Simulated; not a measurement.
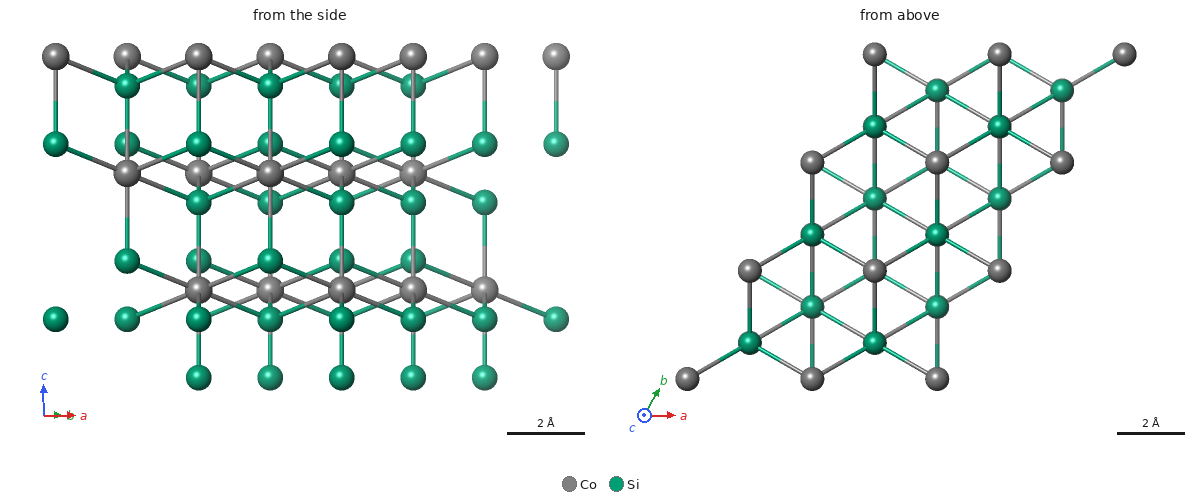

A ball-and-stick picture of a periodic slab, seen from the side and from above. The surface normal points up in side views; the vacuum is left out. 2×3 cells are drawn in the plane, with atoms at the edges repeated.

The cell holds 3 Co, 6 Si.

Which elements lie outermost on each side?

Answer. The top face ends in Co, the bottom face in Si. The faces differ, so the slab can carry a dipole.

How far does the slab extend along the normal?

Answer. About 8 Å from the lowest to the highest atom.

What is the stacking of atomic planes, top to bottom?

Answer. Nine planes: Co / Si / Si / Co / Si / Si / Co / Si / Si.

The starting point was a structure as deposited in the Crystallography Open Database. The crystal was then opened or pressed together across a cut. The program was used for an electronic-structure calculation on it.

At this level of theory the run's own cell isn't at rest (forces up to 0.8 eV/Å), so its distances can differ from those at equilibrium, the more so the softer the solid.

The PBEsol single point behind this (9 atoms in its input) needed 53 s on 2 threads of Arm Neoverse V1, with a peak memory of 0.86 GiB. Command: `dft run input.yaml --threads 2 --pin off --max-ram 5120MiB --backend cpu --events-out ev --progress --plain --runs-dir out`. The host was shared with other jobs. The program was a development build.
